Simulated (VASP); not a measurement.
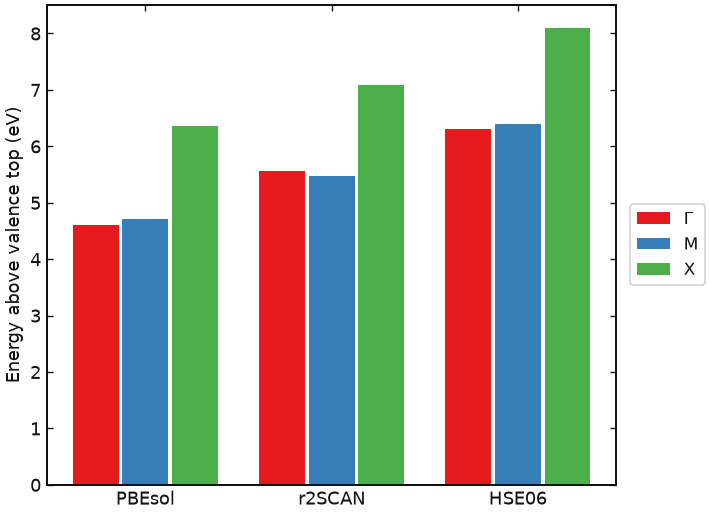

Lowest conduction level at each named k point, counted from the valence-band top at M, by several methods on one cell of cubic antiperovskite-type Li3OCl, space group Pm-3m, 5 atoms in the cell; cubic a = 3.908 Å. All runs are without spin-orbit coupling and carry no moments.

| method | program | Γ (eV) | M (eV) | X (eV) |
| --- | --- | --- | --- | --- |
| PBEsol | VASP | 4.61 | 4.71 | 6.36 |
| r2SCAN | VASP | 5.57 | 5.48 | 7.09 |
| HSE06 | VASP | 6.31 | 6.39 | 8.10 |

One method is left out: HSE03. Predict its row. It was run as: HSE03, VASP PAW PBE potentials, release 64 (Cl, O, Li_sv), 4×4×4 k mesh, 520 eV cutoff, Gaussian smearing of 0.02 eV (VASP).

Answer. Exact exchange opens the gap over the semilocal values shown, the highest of which is 5.57 eV (r2SCAN) at Γ. HSE03 gives 6.04 eV at Γ, 6.12 eV at M and 7.81 eV at X, which is +1.43 eV from PBEsol at Γ.

Does HSE03 shift these levels rigidly from PBEsol?

Answer. The shifts are +1.43 eV at Γ, +1.41 eV at M and +1.45 eV at X, and at points that aren't plotted +1.57 eV (R): over the named points that both runs hold, a spread of 0.16 eV on a mean of 1.46 eV, so one shift describes them well.

How do the methods rank at Γ?

Answer. From low to high: PBEsol 4.61, r2SCAN 5.57, HSE03 6.04, HSE06 6.31 eV.

Settings. PBEsol: VASP PAW PBE potentials, release 64 (Cl, O, Li_sv), 8×8×8 k mesh, 520 eV cutoff, Gaussian smearing of 0.02 eV (VASP). r2SCAN: VASP PAW PBE potentials, release 64 (Cl, O, Li_sv), 8×8×8 k mesh, 520 eV cutoff, Gaussian smearing of 0.02 eV (VASP 6.6.1). HSE06: VASP PAW PBE potentials, release 64 (Cl, O, Li_sv), 4×4×4 k mesh, 520 eV cutoff, Gaussian smearing of 0.02 eV (VASP).

These are four of the 7 methods that were run on this cell. The PAW data sets were made with another functional. The cell comes from a database of computed structures, and whether it is the stable form of this composition wasn't checked. LDA, GGA and most meta-GGA functionals understate gaps. HSE03 and HSE06: the k mesh is thin for exact exchange.

Wall time of the runs with 5 atoms in the input: PBEsol band structure, 62 s on 2 MPI ranks; r2SCAN band structure, 3.8 min on 2 MPI ranks; HSE03 band structure, 5.2 min on 4 MPI ranks; HSE06 band structure, 5.3 min on 4 MPI ranks. They ran on Intel Xeon Platinum 8259CL (Skylake/Cascade Lake) or Intel Xeon Platinum 8488C (Sapphire Rapids). Launch command of the longest: `mpirun -np 4 vasp_std > vasp.out`. This isn't a like-for-like benchmark. The hosts were shared with other jobs, which can slow a run.
